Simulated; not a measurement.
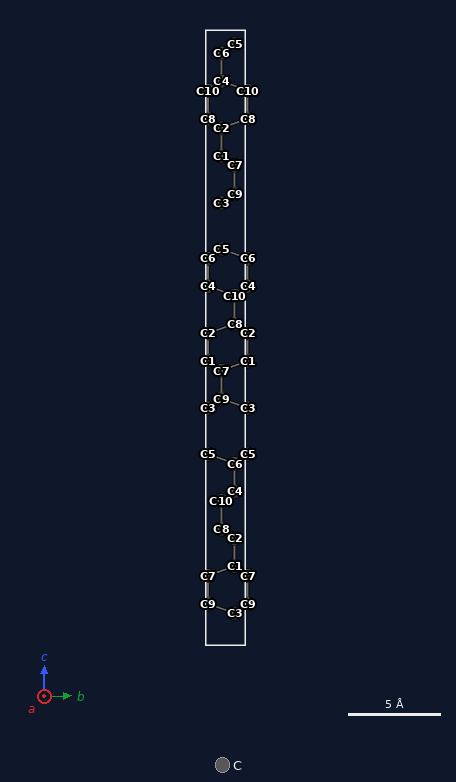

**Figure 1.** The structure (ball-and-stick view of the cell 3 times as large as that of the calculation, set on its symmetry axes, along the a axis; atoms are numbered from 1 in the order of the input). An atom can appear more than once, as a periodic image.

# C: a changed input and its effect

System: C (R3m, 10 atoms in the cell).
Method of run 1: DFT LDA, scalar-relativistic, plane waves, PAW, no spin polarisation.

The structure derives from an entry of the Crystallography Open Database. Text and figures count atoms from 1; the logs count them from 0 in places.

**The input, run 1**
```yaml
crystal:
  lattice:
    - [-2.4912907516, 0.0, 0.0]
    - [-1.2456453758, -2.1575210791, 0.0]
    - [1.2456453758, 0.719173693, 11.2538776052]
  atoms:
    - { symbol: C, position: [0.0048593384, 0.0048593384, 0.6139780153] }
    - { symbol: C, position: [0.9596329002, 0.9596329002, 0.4782987007] }
    - { symbol: C, position: [0.0812832626, 0.0812832626, 0.8432497879] }
    - { symbol: C, position: [0.883208976, 0.883208976, 0.2490269281] }
    - { symbol: C, position: [0.1561591055, 0.1561591055, 0.0678773165] }
    - { symbol: C, position: [0.8379525537, 0.8379525537, 0.1132576611] }
    - { symbol: C, position: [0.3534203021, 0.3534203021, 0.6596609063] }
    - { symbol: C, position: [0.6110719366, 0.6110719366, 0.4326158097] }
    - { symbol: C, position: [0.3993940469, 0.3993940469, 0.7975821406] }
    - { symbol: C, position: [0.5650981918, 0.5650981918, 0.2946945755] }
basis:
  ecutwfc: 420
kpoints:
  mp_grid: { grid: [10, 10, 3] }
hamiltonian:
  xc: lda
scf:
  occupations: { method: gaussian, width: 0.05 }
output:
  forces: true
  stress: true
  eigenvalues: true
```

Launched with:
```bash
dft run input.yaml --threads 2 --pin off --max-ram 5120MiB --backend cpu --events-out ev --progress --plain --runs-dir out
```

Hardware: 2 threads of Intel Xeon @ 2.50GHz (Skylake/Cascade Lake), 32 GiB of memory available, shared host.

**Output, shortened to warnings, some set-up lines, iterations and results (run 1)**
```
Warning: crystal.symmetry: narrowed to the stabiliser of the k-point mesh — unitary ops 6 → 2; excluded 4 operations that carry a point of the 10×10×3 mesh (shift [0, 0, 0]) off the mesh (the run samples exactly the mesh kpoints.mp_grid names, as under crystal.symmetry.detect: false, and its converged state has the mesh's symmetry, not the crystal's; ε∞, the Born charges and the force constants …
Basis set: ecut = 420 eV, 1141 PW (Γ)
Symmetry: 2 space group operations
k-points: 86 of 300 (time reversal used)
Initial density: superposition of atomic densities (neutral atoms: chi_scale 0, normalization atom), corrected by the library's trained network
[...]
SCF iter   1: F=—  HF=-2426.797760 eV  |F-HF|=—  |Δ(HF+E_count)|=         —  Δρ=1.08e-2  dr2=3.21e-1  ethr=1.77e-3  ⟨swp⟩=5.9  Hψ=11907  notcnv=0  defer=141
SCF iter   2: F=—  HF=-2426.743006 eV  |F-HF|=—  |Δ(HF+E_count)|=   5.48e-2  Δρ=4.44e-3  dr2=1.67e-2  ethr=8.02e-4  ⟨swp⟩=2.3  Hψ=4008  notcnv=0  defer=362
SCF iter   3: F=—  HF=-2426.739593 eV  |F-HF|=—  |Δ(HF+E_count)|=   3.41e-3  Δρ=1.88e-3  dr2=2.79e-3  ethr=4.18e-5  ⟨swp⟩=2.3  Hψ=3771  notcnv=0  defer=276
SCF iter   4: F=—  HF=-2426.739008 eV  |F-HF|=—  |Δ(HF+E_count)|=   5.85e-4  Δρ=5.71e-4  dr2=1.55e-4  ethr=6.97e-6  ⟨swp⟩=2.6  Hψ=3406  notcnv=0  defer=276
SCF iter   5: F=—  HF=-2426.738978 eV  |F-HF|=—  |Δ(HF+E_count)|=   3.01e-5  Δρ=1.42e-4  dr2=6.15e-6  ethr=3.88e-7  ⟨swp⟩=2.4  Hψ=3519  notcnv=0  defer=276
SCF iter   6: F=—  HF=-2426.738977 eV  |F-HF|=—  |Δ(HF+E_count)|=   7.61e-7  Δρ=2.36e-5  dr2=8.87e-7  ethr=1.54e-8  ⟨swp⟩=2.4  Hψ=3972  notcnv=0  defer=276
SCF iter   7: F=-2426.738977 eV  HF=-2426.738977 eV  |F-HF|=6.07e-8  |Δ(HF+E_count)|=   1.24e-7  Δρ=9.10e-6  dr2=7.17e-8  ethr=2.50e-10  ⟨swp⟩=10.1  Hψ=13194  notcnv=0
SCF 1 converged in 7 iterations: F = -2426.738977 eV  dr2 = 7.17e-8
SCF converged after 7 iterations
Free energy (F): -2426.738977 eV
Harris-Foulkes:  -2426.738977 eV  (|F-HF|=6.07e-8)
Internal energy: -2426.738977 eV  (E = F + TS)
E sigma→0 (E₀):  -2426.738977 eV
Fermi energy:    12.589015 eV
--- Per-component energies (eV) ---
  E_band       = 119.926063
  E_kinetic    = 918.362389
  E_local      = -1048.807724  (includes V_loc(G=0)·N_el)
  E_nonlocal   = 278.101817
  E_hartree    = 323.085989
  E_xc         = -481.425469
  E_vxc        = -599.094177  (∫ρ·V_xc dr)
  E_paw        = -917.210657  (= ΣΔE_a)
  E_vpaw       = -74.808315  (= ΣTr[D̂ρ^β])
  E_aug_tail   = 0.000094  (compensation charges beyond the density's cutoff)
  E_ewald      = -1499.473740
  E_core_change = 0.628325  (= ΣΔE_core)
  E_smearing   = -0.000000  (= −TS)
  E_closure    = -0.000000  (closes the sum)
  Σ components = -2426.738977   (vs F -2426.738977, Δ=0.00e0)
--- Forces (eV/Å), atoms counted from 1 ---
  atom   1  C     -0.00019007    -0.00010974     0.15650160
  atom   2  C      0.00020374     0.00011763    -0.06136294
  atom   3  C      0.00009299     0.00005369    -0.13950653
  atom   4  C     -0.00016148    -0.00009323     0.47743304
  atom   5  C     -0.00006575    -0.00003796     0.25021832
  atom   6  C      0.00008102     0.00004678    -3.43657710
  atom   7  C      0.00018477     0.00010668    -0.47884570
  atom   8  C     -0.00020178    -0.00011650     0.05478230
  atom   9  C     -0.00012391    -0.00007154     3.31717209
  atom  10  C      0.00018170     0.00010491    -0.13986417
  max |Σ_I F_I| component: 4.91e-5 eV/Å
--- Stress (GPa, compression-positive) ---
       -2.225793       0.000930       0.002589
        0.000930      -2.226866       0.001495
        0.002589       0.001495     -23.956637
  P = ⅓ Tr σ = -9.4698 GPa (-94.698 kbar)
```

For run 2 the input was changed thus:
```diff
-    - [1.2456453758, 0.719173693, 11.2538776052]
+    - [1.2456453758, 0.719173693, 10.1038776052]
-    - { symbol: C, position: [0.0048593384, 0.0048593384, 0.6139780153] }
-    - { symbol: C, position: [0.9596329002, 0.9596329002, 0.4782987007] }
-    - { symbol: C, position: [0.0812832626, 0.0812832626, 0.8432497879] }
-    - { symbol: C, position: [0.883208976, 0.883208976, 0.2490269281] }
-    - { symbol: C, position: [0.1561591055, 0.1561591055, 0.0678773165] }
-    - { symbol: C, position: [0.8379525537, 0.8379525537, 0.1132576611] }
-    - { symbol: C, position: [0.3534203021, 0.3534203021, 0.6596609063] }
-    - { symbol: C, position: [0.6110719366, 0.6110719366, 0.4326158097] }
-    - { symbol: C, position: [0.3993940469, 0.3993940469, 0.7975821406] }
-    - { symbol: C, position: [0.5650981918, 0.5650981918, 0.2946945755] }
+    - { symbol: C, position: [0.0281531914, 0.0281531914, 0.6838595742] }
+    - { symbol: C, position: [0.9777791845, 0.9777791845, 0.5327375535] }
+    - { symbol: C, position: [0.11327551, 0.11327551, 0.9392265301] }
+    - { symbol: C, position: [0.8926568659, 0.8926568659, 0.2773705976] }
+    - { symbol: C, position: [0.1587343186, 0.1587343186, 0.0756029558] }
+    - { symbol: C, position: [0.8422494621, 0.8422494621, 0.1261483863] }
+    - { symbol: C, position: [0.3784473288, 0.3784473288, 0.7347419863] }
+    - { symbol: C, position: [0.6274850471, 0.6274850471, 0.4818551414] }
+    - { symbol: C, position: [0.4296536989, 0.4296536989, 0.8883610967] }
+    - { symbol: C, position: [0.576278677, 0.576278677, 0.328236031] }
```

Predict how the results change.

With the same functional and potentials, run 2 lies 273.7 meV per atom lower. The gap on the mesh goes from 1.29 to 4.37 eV. The pressure goes from −9.47 to 9.34 GPa. The largest force goes from 3.437 to 4.704 eV/Å. The volume per atom goes from 6.05 to 5.43 Å³. The SCF takes 6 iterations against 7. The plane waves at Γ go from 1141 to 1011.

**Output, shortened to warnings, some set-up lines, iterations and results (run 2)**
```
Warning: crystal.symmetry: narrowed to the stabiliser of the k-point mesh — unitary ops 6 → 2; excluded 4 operations that carry a point of the 10×10×3 mesh (shift [0, 0, 0]) off the mesh (the run samples exactly the mesh kpoints.mp_grid names, as under crystal.symmetry.detect: false, and its converged state has the mesh's symmetry, not the crystal's; ε∞, the Born charges and the force constants …
Basis set: ecut = 420 eV, 1011 PW (Γ)
Symmetry: 2 space group operations
k-points: 86 of 300 (time reversal used)
Initial density: superposition of atomic densities (neutral atoms: chi_scale 0, normalization atom), corrected by the library's trained network
[...]
SCF iter   1: F=—  HF=-2429.484605 eV  |F-HF|=—  |Δ(HF+E_count)|=         —  Δρ=8.51e-3  dr2=2.51e-2  ethr=1.77e-3  ⟨swp⟩=6.1  Hψ=12489  notcnv=0  defer=24
SCF iter   2: F=—  HF=-2429.477495 eV  |F-HF|=—  |Δ(HF+E_count)|=   7.11e-3  Δρ=3.91e-3  dr2=3.37e-3  ethr=6.28e-5  ⟨swp⟩=2.2  Hψ=4824  notcnv=0  defer=164
SCF iter   3: F=—  HF=-2429.476511 eV  |F-HF|=—  |Δ(HF+E_count)|=   9.84e-4  Δρ=8.41e-4  dr2=2.80e-4  ethr=8.41e-6  ⟨swp⟩=2.0  Hψ=3795  notcnv=0  defer=84
SCF iter   4: F=—  HF=-2429.476427 eV  |F-HF|=—  |Δ(HF+E_count)|=   8.47e-5  Δρ=1.02e-4  dr2=2.44e-6  ethr=6.99e-7  ⟨swp⟩=2.0  Hψ=3279  notcnv=0  defer=84
SCF iter   5: F=—  HF=-2429.476427 eV  |F-HF|=—  |Δ(HF+E_count)|=   4.80e-8  Δρ=1.89e-5  dr2=8.87e-8  ethr=6.11e-9  ⟨swp⟩=2.0  Hψ=3974  notcnv=0  defer=84
SCF iter   6: F=-2429.476427 eV  HF=-2429.476427 eV  |F-HF|=3.89e-9  |Δ(HF+E_count)|=   9.54e-9  Δρ=5.39e-6  dr2=8.32e-9  ethr=2.22e-10  ⟨swp⟩=6.5  Hψ=10011  notcnv=0
SCF 1 converged in 6 iterations: F = -2429.476427 eV  dr2 = 8.32e-9
SCF converged after 6 iterations
Free energy (F): -2429.476427 eV
Harris-Foulkes:  -2429.476427 eV  (|F-HF|=3.89e-9)
Internal energy: -2429.476427 eV  (E = F + TS)
E sigma→0 (E₀):  -2429.476427 eV
Fermi energy:    16.218228 eV
--- Per-component energies (eV) ---
  E_band       = 186.330833
  E_kinetic    = 938.308623
  E_local      = -620.564655  (includes V_loc(G=0)·N_el)
  E_nonlocal   = 280.430262
  E_hartree    = 136.189980
  E_xc         = -487.589938
  E_vxc        = -607.145890  (∫ρ·V_xc dr)
  E_paw        = -919.119687  (= ΣΔE_a)
  E_vpaw       = -77.077494  (= ΣTr[D̂ρ^β])
  E_aug_tail   = 0.000096  (compensation charges beyond the density's cutoff)
  E_ewald      = -1757.759432
  E_core_change = 0.628325  (= ΣΔE_core)
  E_smearing   = -0.000000  (= −TS)
  E_closure    = 0.000000  (closes the sum)
  Σ components = -2429.476427   (vs F -2429.476427, Δ=0.00e0)
--- Forces (eV/Å), atoms counted from 1 ---
  atom   1  C      0.00002550     0.00001472    -0.01782233
  atom   2  C     -0.00002540    -0.00001466     0.00449720
  atom   3  C     -0.00004186    -0.00002417    -4.70422424
  atom   4  C      0.00005853     0.00003379    -0.04036226
  atom   5  C      0.00004768     0.00002753     4.69476557
  atom   6  C     -0.00006179    -0.00003568     1.10934493
  atom   7  C     -0.00001449    -0.00000837     0.04717707
  atom   8  C      0.00001288     0.00000744    -0.00336968
  atom   9  C      0.00006618     0.00003821    -1.10398467
  atom  10  C     -0.00006613    -0.00003818     0.01397324
  max |Σ_I F_I| component: 5.18e-6 eV/Å
--- Stress (GPa, compression-positive) ---
        0.760407      -0.000799      -0.001389
       -0.000799       0.761329      -0.000802
       -0.001389      -0.000802      26.483555
  P = ⅓ Tr σ = 9.3351 GPa (93.351 kbar)
```

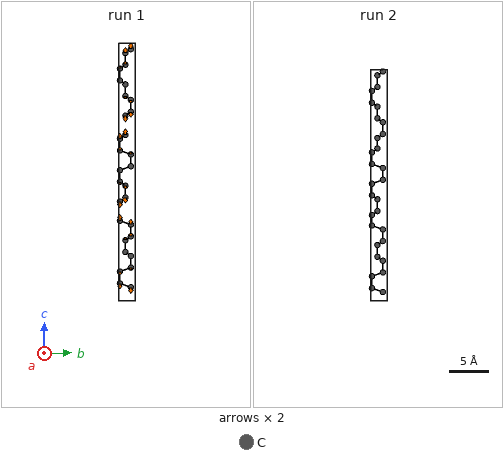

**Figure 2.** The two input geometries at one scale (ball-and-stick view of the cell 3 times as large as that of the calculation, set on its symmetry axes, along the a axis). The orange arrows on the first give the shifts of the atoms relative to the cell, with their mean removed, magnified 2 times. The largest moves relative to the cell, 0.45 Å, are those of C atoms. (The mean shift of all atoms is removed.) Cell: a = b stay at 2.491 Å, c 33.762 → 30.312 Å (−10.2 %). Volume −10.2 %. Among the contacts that change: C–C 2.528 → 1.378 Å.

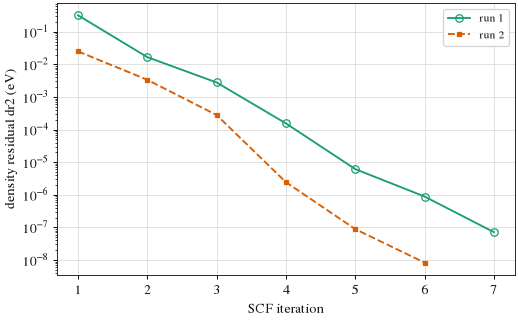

**Figure 3.** Convergence of the two runs: density residual dr2 against the SCF iteration. Run 1 takes 7 iterations in all, and run 2 takes 6.

**The two runs side by side**

| quantity | run 1 | run 2 |
| --- | --- | --- |
| outcome | converged | converged |
| free energy per atom (eV) | −242.6739 | −242.9476 |
| gap on the mesh (eV) | 1.29 | 4.37 |
| pressure (GPa) | −9.47 | 9.34 |
| volume per atom (Å³) | 6.05 | 5.43 |
| largest force (eV/Å) | 3.437 | 4.704 |
| SCF iterations | 7 | 6 |
| irreducible k-points | 86 | 86 |
| plane waves at Γ | 1141 | 1011 |
| wall time (shared host) | 4.8 s | 3.8 s |

For both runs: Warnings: the k-point mesh lowers the symmetry that the run can use.
